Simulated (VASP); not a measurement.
## Run report: Ba2CaMoO6, geometry relaxation (part 1 of 3)

System: Ba2CaMoO6 (Fm-3m, 10 atoms in the cell).
Method: Kohn-Sham DFT of a periodic cell, r2SCAN, VASP PAW PBE potentials, recommended, no spin polarisation (VASP 6.6.1).

The structure derives from an entry of the Crystallography Open Database.

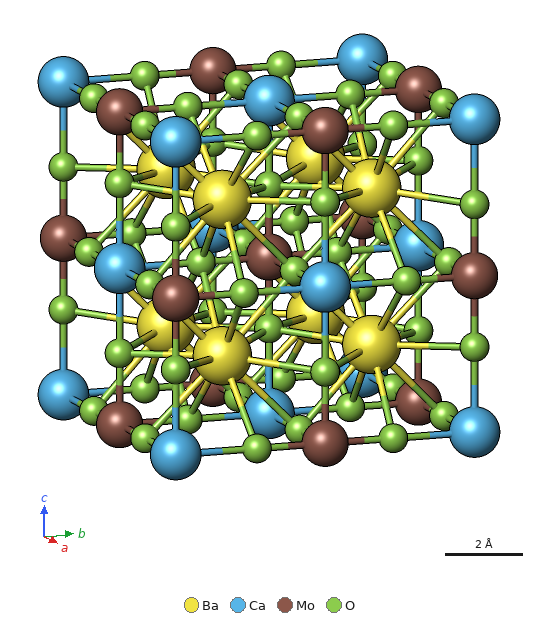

The input geometry (ball-and-stick view of the cell 4 times as large as that of the calculation, set on its symmetry axes, seen slightly off an axis). An atom can appear more than once, as a periodic image.

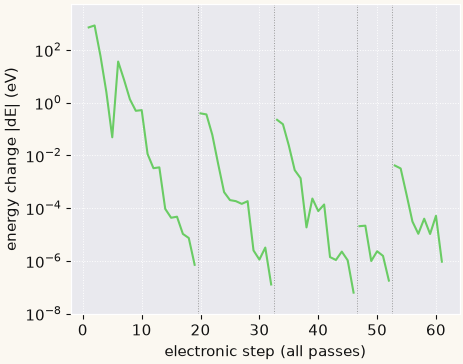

Convergence of the self-consistent field: energy change |dE| against the electronic step. Each stretch between dotted lines is the SCF of one geometry step of a relaxation. The 5 ionic steps take 6 to 19 electronic steps each. The density is held fixed in the first few steps, and dE rises again when its update begins.

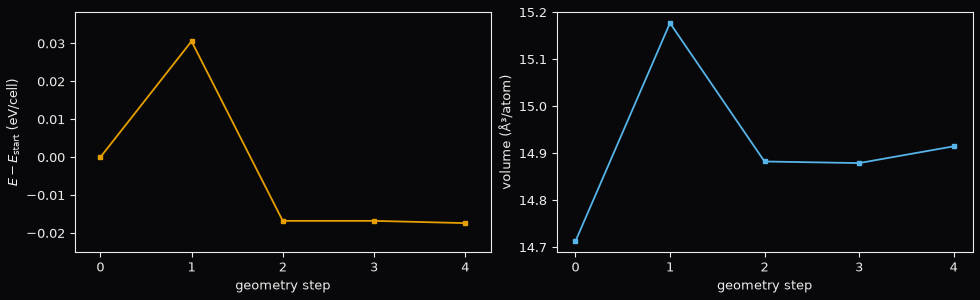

Progress of the relaxation, step by step (steps are counted from 0). The atoms keep their places relative to the cell (all moves are under 0.005 Å). Over 4 geometry steps the energy falls by 17.4 meV per cell of the calculation. Largest force component: 0.29 eV/Å at the start, 0.003 eV/Å at the end.

The input that produced these results follows, with the program's output.

INCAR
```
ALGO = Normal
EDIFF = 1E-6
EDIFFG = -0.01
ENCUT = 600
IBRION = 2
ISIF = 3
ISMEAR = 0
KPAR = 2
LASPH = T
LCHARG = F
LMIXTAU = T
LREAL = F
LWAVE = F
METAGGA = R2SCAN
NELM = 80
NSW = 90
PREC = Accurate
SIGMA = 0.03
```

KPOINTS
```
k-points
0
Gamma
  6 6 6
```

POSCAR
```
Ba2CaMoO6
1.0
    0.0000000000      4.1900565000      4.1900565000
    4.1900565000      0.0000000000      4.1900565000
    4.1900565000      4.1900565000      0.0000000000
Ba Ca Mo O
2 1 1 6
Direct
    0.2500000000      0.2500000000      0.2500000000
    0.7500000000      0.7500000000      0.7500000000
    0.0000000000      0.0000000000      0.0000000000
    0.5000000000      0.5000000000      0.5000000000
    0.7281400000      0.2718600000      0.2718600000
    0.2718600000      0.7281400000      0.2718600000
    0.2718600000      0.7281400000      0.7281400000
    0.7281400000      0.2718600000      0.7281400000
    0.2718600000      0.2718600000      0.7281400000
    0.7281400000      0.7281400000      0.2718600000
```

Run as:
```bash
cat potpaw_PBE.64/Ba_sv/POTCAR potpaw_PBE.64/Ca_sv/POTCAR potpaw_PBE.64/Mo_sv/POTCAR potpaw_PBE.64/O/POTCAR > POTCAR
mpirun -np 2 vasp_std > vasp.out
```

OSZICAR
```
N       E                     dE             d eps       ncg     rms          rms(c)
DAV:   1     0.717008252024E+03    0.71701E+03   -0.48319E+04  1536   0.187E+03
DAV:   2    -0.132134154637E+03   -0.84914E+03   -0.82390E+03  1936   0.446E+02
DAV:   3    -0.191143762247E+03   -0.59010E+02   -0.58669E+02  1896   0.125E+02
DAV:   4    -0.193661700337E+03   -0.25179E+01   -0.25149E+01  2584   0.213E+01
DAV:   5    -0.193710548133E+03   -0.48848E-01   -0.48831E-01  1960   0.268E+00    0.598E+01
DAV:   6    -0.157283549390E+03    0.36427E+02   -0.77207E+01  1648   0.470E+01    0.868E+00
DAV:   7    -0.149824685422E+03    0.74589E+01   -0.99126E+00  1760   0.164E+01    0.806E+00
DAV:   8    -0.151172014398E+03   -0.13473E+01   -0.24264E+00  1768   0.887E+00    0.256E+00
DAV:   9    -0.150678262502E+03    0.49375E+00   -0.52664E-01  1784   0.470E+00    0.340E-01
DAV:  10    -0.151201929870E+03   -0.52367E+00   -0.20727E-01  1696   0.284E+00    0.407E-01
DAV:  11    -0.151213305236E+03   -0.11375E-01   -0.12469E-02  1976   0.667E-01    0.267E-01
DAV:  12    -0.151216595155E+03   -0.32899E-02   -0.18779E-02  1736   0.923E-01    0.769E-02
DAV:  13    -0.151220133610E+03   -0.35385E-02   -0.44147E-03  1760   0.513E-01    0.531E-02
DAV:  14    -0.151220227906E+03   -0.94297E-04   -0.45144E-04  1824   0.132E-01    0.177E-02
DAV:  15    -0.151220184465E+03    0.43442E-04   -0.62033E-05  1896   0.599E-02    0.913E-03
DAV:  16    -0.151220232101E+03   -0.47637E-04   -0.39232E-05  1792   0.421E-02    0.624E-03
DAV:  17    -0.151220221500E+03    0.10601E-04   -0.22371E-05  1792   0.304E-02    0.187E-03
DAV:  18    -0.151220228920E+03   -0.74191E-05   -0.58099E-06  1664   0.179E-02    0.128E-03
DAV:  19    -0.151220228206E+03    0.71407E-06   -0.10476E-06  1152   0.778E-03
   1 F= -.15122023E+03 E0= -.15122023E+03  d E =-.151220E+03
       N       E                     dE             d eps       ncg     rms          rms(c)
DAV:   1    -0.151614578777E+03   -0.39435E+00   -0.21310E+01  1744   0.292E+01    0.873E+00
DAV:   2    -0.151254662563E+03    0.35992E+00   -0.10548E+00  1888   0.596E+00    0.278E+00
DAV:   3    -0.151194308684E+03    0.60354E-01   -0.27609E-01  1920   0.277E+00    0.832E-01
DAV:   4    -0.151189613395E+03    0.46953E-02   -0.33243E-02  2256   0.116E+00    0.171E-01
DAV:   5    -0.151189205057E+03    0.40834E-03   -0.75766E-03  2248   0.499E-01    0.118E-01
DAV:   6    -0.151189408166E+03   -0.20311E-03   -0.19873E-03  2360   0.229E-01    0.629E-02
DAV:   7    -0.151189593292E+03   -0.18513E-03   -0.35588E-04  2352   0.115E-01    0.356E-02
DAV:   8    -0.151189447134E+03    0.14616E-03   -0.39328E-04  2112   0.119E-01    0.344E-02
DAV:   9    -0.151189631727E+03   -0.18459E-03   -0.14242E-04  1840   0.859E-02    0.778E-03
DAV:  10    -0.151189634233E+03   -0.25056E-05   -0.69555E-06  2016   0.168E-02    0.277E-03
DAV:  11    -0.151189633105E+03    0.11276E-05   -0.35027E-06  1512   0.144E-02    0.212E-03
DAV:  12    -0.151189636325E+03   -0.32205E-05   -0.70025E-07  1128   0.656E-03    0.124E-03
DAV:  13    -0.151189636197E+03    0.12841E-06   -0.16240E-07  1120   0.270E-03
   2 F= -.15118964E+03 E0= -.15118964E+03  d E =0.305920E-01
       N       E                     dE             d eps       ncg     rms          rms(c)
DAV:   1    -0.151414606628E+03   -0.22497E+00   -0.85050E+00  1776   0.184E+01    0.579E+00
DAV:   2    -0.151261887846E+03    0.15272E+00   -0.42542E-01  1864   0.372E+00    0.172E+00
DAV:   3    -0.151238099283E+03    0.23789E-01   -0.88394E-02  1800   0.172E+00    0.303E-01
DAV:   4    -0.151235316796E+03    0.27825E-02   -0.17324E-02  2224   0.862E-01    0.157E-01
DAV:   5    -0.151236684834E+03   -0.13680E-02   -0.25929E-03  2224   0.315E-01    0.103E-01
DAV:   6    -0.151236703578E+03   -0.18743E-04   -0.57839E-04  2416   0.149E-01    0.380E-02
DAV:   7    -0.151236936174E+03   -0.23260E-03   -0.27530E-04  1896   0.113E-01    0.247E-02
DAV:   8    -0.151236858261E+03    0.77912E-04   -0.26825E-04  2448   0.105E-01    0.264E-02
DAV:   9    -0.151236996602E+03   -0.13834E-03   -0.90870E-05  1744   0.686E-02    0.459E-03
DAV:  10    -0.151236998006E+03   -0.14034E-05   -0.29550E-06  1848   0.936E-03    0.181E-03
DAV:  11    -0.151236999094E+03   -0.10886E-05   -0.60615E-07  1144   0.584E-03    0.777E-04
DAV:  12    -0.151236996835E+03    0.22588E-05   -0.37756E-07  1104   0.443E-03    0.754E-04
DAV:  13    -0.151236997893E+03   -0.10577E-05   -0.11818E-07  1080   0.235E-03    0.426E-04
DAV:  14    -0.151236997830E+03    0.62990E-07   -0.26362E-08  1080   0.771E-04
   3 F= -.15123700E+03 E0= -.15123700E+03  d E =-.167696E-01
       N       E                     dE             d eps       ncg     rms          rms(c)
DAV:   1    -0.151237018720E+03   -0.20827E-04   -0.11566E-03  1776   0.215E-01    0.681E-02
DAV:   2    -0.151236996960E+03    0.21760E-04   -0.57374E-05  1912   0.436E-02    0.207E-02
DAV:   3    -0.151236995965E+03    0.99505E-06   -0.12581E-05  1800   0.201E-02    0.412E-03
DAV:   4    -0.151236993634E+03    0.23307E-05   -0.16495E-06  1248   0.916E-03    0.140E-03
DAV:   5    -0.151236995193E+03   -0.15588E-05   -0.56178E-07  1080   0.454E-03    0.112E-03
DAV:   6    -0.151236995013E+03    0.17963E-06   -0.24313E-07  1040   0.271E-03
   4 F= -.15123700E+03 E0= -.15123700E+03  d E =-.167668E-01
       N       E                     dE             d eps       ncg     rms          rms(c)
DAV:   1    -0.151241157560E+03   -0.41624E-02   -0.27241E-01  1536   0.298E+00    0.418E-01
DAV:   2    -0.151237941805E+03    0.32158E-02   -0.10833E-02  1776   0.612E-01    0.198E-01
DAV:   3    -0.151237613170E+03    0.32864E-03   -0.19107E-03  1792   0.208E-01    0.960E-02
DAV:   4    -0.151237581842E+03    0.31328E-04   -0.30727E-04  1920   0.117E-01    0.887E-02
DAV:   5    -0.151237592555E+03   -0.10713E-04   -0.11423E-04  2600   0.669E-02    0.289E-02
DAV:   6    -0.151237552534E+03    0.40021E-04   -0.53436E-05  1856   0.546E-02    0.738E-03
DAV:   7    -0.151237541986E+03    0.10549E-04   -0.96200E-05  1624   0.740E-02    0.124E-02
DAV:   8    -0.151237593593E+03   -0.51608E-04   -0.22041E-05  1672   0.354E-02    0.518E-03
DAV:   9    -0.151237592655E+03    0.93876E-06   -0.54351E-06  1656   0.146E-02
   5 F= -.15123759E+03 E0= -.15123759E+03  d E =-.597641E-03
```

Parts of OUTCAR
```
EDIFF = 1E-6
   EDIFFG = -0.01
   ENCUT = 600
   IBRION = 2
   ISIF = 3
   ISMEAR = 0
   LASPH = T
   LREAL = F
   METAGGA = R2SCAN
   NELM = 80
   NSW = 90
   PREC = Accurate

 ion  position               nearest neighbor table
   1  0.250  0.250  0.250-   5 2.97   6 2.97   9 2.97   7 2.97   8 2.97   9 2.97   6 2.97   7 2.97
                            10 2.97   5 2.97   8 2.97  10 2.97   3 3.63   3 3.63   4 3.63   3 3.63
   2  0.750  0.750  0.750-   6 2.97   7 2.97   9 2.97   5 2.97   8 2.97   9 2.97   5 2.97   6 2.97
                            10 2.97   7 2.97   8 2.97  10 2.97   4 3.63   4 3.63   4 3.63   3 3.63
   3  0.000  0.000  0.000-   5 2.28   6 2.28   7 2.28   8 2.28   9 2.28  10 2.28   2 3.63   2 3.63
                             2 3.63   1 3.63   1 3.63   1 3.63   2 3.63   1 3.63
   4  0.500  0.500  0.500-   5 1.91   6 1.91   7 1.91   8 1.91   9 1.91  10 1.91   1 3.63   1 3.63
                             1 3.63   2 3.63   2 3.63   2 3.63   2 3.63   1 3.63
   5  0.728  0.272  0.272-   4 1.91   3 2.28   1 2.97   1 2.97   2 2.97   2 2.97
   6  0.272  0.728  0.272-   4 1.91   3 2.28   1 2.97   1 2.97   2 2.97   2 2.97
   7  0.272  0.728  0.728-   4 1.91   3 2.28   2 2.97   1 2.97   1 2.97   2 2.97
   8  0.728  0.272  0.728-   4 1.91   3 2.28   2 2.97   1 2.97   1 2.97   2 2.97
   9  0.272  0.272  0.728-   4 1.91   3 2.28   1 2.97   1 2.97   2 2.97   2 2.97
  10  0.728  0.728  0.272-   4 1.91   3 2.28   2 2.97   1 2.97   1 2.97   2 2.97

  LATTYP: Found a face centered cubic cell.
 ALAT       =     8.3801130000

  Lattice vectors:

 A1 = (   0.0000000000,   4.1900565000,   4.1900565000)
 A2 = (   4.1900565000,   0.0000000000,   4.1900565000)
 A3 = (   4.1900565000,   4.1900565000,   0.0000000000)

Analysis of symmetry for initial positions (statically):
=====================================================================
 Subroutine PRICEL returns:
 Original cell was already a primitive cell.

 Routine SETGRP: Setting up the symmetry group for a
 face centered cubic supercell.

 Subroutine GETGRP returns: Found 48 space group operations
 (whereof 48 operations were pure point group operations)
 out of a pool of 48 trial point group operations.

The static configuration has the point symmetry O_h .

Analysis of symmetry for dynamics (positions and initial velocities):
=====================================================================
 Subroutine PRICEL returns:
 Original cell was already a primitive cell.

 Routine SETGRP: Setting up the symmetry group for a
 face centered cubic supercell.

 Subroutine GETGRP returns: Found 48 space group operations
 (whereof 48 operations were pure point group operations)
 out of a pool of 48 trial point group operations.

The dynamic configuration has the point symmetry O_h .

 Subroutine INISYM returns: Found 48 space group operations
 (whereof 48 operations are pure point group operations),
 and found     1 'primitive' translations

----------------------------------------------------------------------------------------

                                     Primitive cell

  volume of cell :     147.1261

  direct lattice vectors                    reciprocal lattice vectors
     0.000000000  4.190056500  4.190056500    -0.119330133  0.119330133  0.119330133
     4.190056500  0.000000000  4.190056500     0.119330133 -0.119330133  0.119330133
     4.190056500  4.190056500  0.000000000     0.119330133  0.119330133 -0.119330133

  length of vectors
     5.925634729  5.925634729  5.925634729     0.206685853  0.206685853  0.206685853

  position of ions in fractional coordinates (direct lattice)
     0.250000000  0.250000000  0.250000000
     0.750000000  0.750000000  0.750000000
     0.000000000  0.000000000  0.000000000
     0.500000000  0.500000000  0.500000000
     0.728140000  0.271860000  0.271860000
     0.271860000  0.728140000  0.271860000
     0.271860000  0.728140000  0.728140000
     0.728140000  0.271860000  0.728140000
     0.271860000  0.271860000  0.728140000
     0.728140000  0.728140000  0.271860000

  ion indices of the primitive-cell ions
   primitive index   ion index
                 1           1
                 2           2
                 3           3
                 4           4
                 5           5
                 6           6
                 7           7
                 8           8
                 9           9
                10          10

----------------------------------------------------------------------------------------

 KPOINTS: k-points

Automatic generation of k-mesh.
 Grid dimensions read from file:
 generate k-points for:    6    6    6

 Generating k-lattice:

  Cartesian coordinates                     Fractional coordinates (reciprocal lattice)
    -0.019888356  0.019888356  0.019888356     0.166666667  0.000000000  0.000000000
     0.019888356 -0.019888356  0.019888356     0.000000000  0.166666667  0.000000000
     0.019888356  0.019888356 -0.019888356     0.000000000  0.000000000  0.166666667

  Length of vectors
     0.034447642  0.034447642  0.034447642

  Shift w.r.t. Gamma in fractional coordinates (k-lattice)
     0.000000000  0.000000000  0.000000000

 Subroutine IBZKPT returns following result:
 ===========================================

 Found     16 irreducible k-points:

 Following reciprocal coordinates:
            Coordinates               Weight
  0.000000  0.000000  0.000000      1.000000
  0.166667  0.000000  0.000000      8.000000
  0.333333  0.000000  0.000000      8.000000
  0.500000  0.000000  0.000000      4.000000
  0.166667  0.166667  0.000000      6.000000
  0.333333  0.166667  0.000000     24.000000
  0.500000  0.166667  0.000000     24.000000
 -0.333333  0.166667  0.000000     24.000000
 -0.166667  0.166667  0.000000     12.000000
  0.333333  0.333333  0.000000      6.000000
  0.500000  0.333333  0.000000     24.000000
 -0.333333  0.333333  0.000000     12.000000
  0.500000  0.500000  0.000000      3.000000
  0.500000  0.333333  0.166667     24.000000
 -0.333333  0.333333  0.166667     24.000000
 -0.333333  0.500000  0.166667     12.000000
```

Timing: the r2SCAN cell relaxation behind this (10 atoms in its input) took 25 min of wall time on 2 MPI ranks of Intel Xeon Platinum 8259CL (Skylake/Cascade Lake). The host was shared with other jobs.
